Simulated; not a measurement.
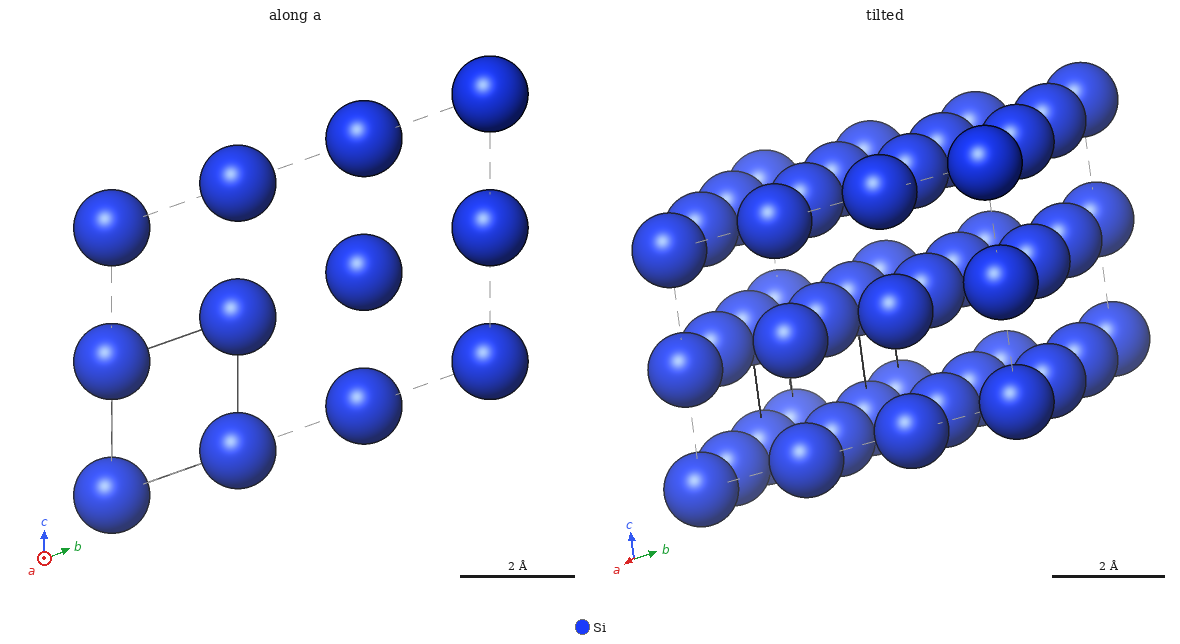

View along the a axis and slightly off an axis, drawn as a spheres-only model. Solid lines give the simulation cell, repeated here 3×3×2 times.

Input for the calculation:
```yaml
crystal:
  lattice:
    - [0.0, 1.9251808783, 1.9251808783]
    - [1.9251808783, 0.0, 1.9251808783]
    - [1.9251808783, 1.9251808783, 0.0]
  atoms:
    - { symbol: Si, position: [0.0, 0.0, 0.0] }
basis:
  ecutwfc: 420
kpoints:
  mp_grid: { grid: [18, 18, 18] }
hamiltonian:
  xc: pbe
scf:
  occupations: { method: gaussian, width: 0.1 }
output:
  forces: true
  stress: true
  eigenvalues: true
```
Run as:
```sh
dft run input.yaml --threads 1 --pin off --max-ram 1331MiB --backend cpu --events-out ev --progress --plain --runs-dir out
```

Electronic-structure method: DFT PBE, scalar-relativistic, plane waves, PAW. Parameters: 420 eV cutoff, an 18×18×18 mesh of k-points, Gaussian smearing of 0.1 eV, no spin polarisation.

Classify it as metallic or gapped, with the value.

Answer. No gap: in this calculation bands cross the Fermi level.

Would the cell expand or shrink if it could?

Answer. The computed pressure is 1.7 GPa (compressed: it would expand).

Its origin is a structure listed in the Materials Project. The cell was then strained or its atoms displaced on purpose. It was the input of a calculation with the program.

The PBE single point behind this needed 2 s on one thread (processor not recorded). The program was a development build.
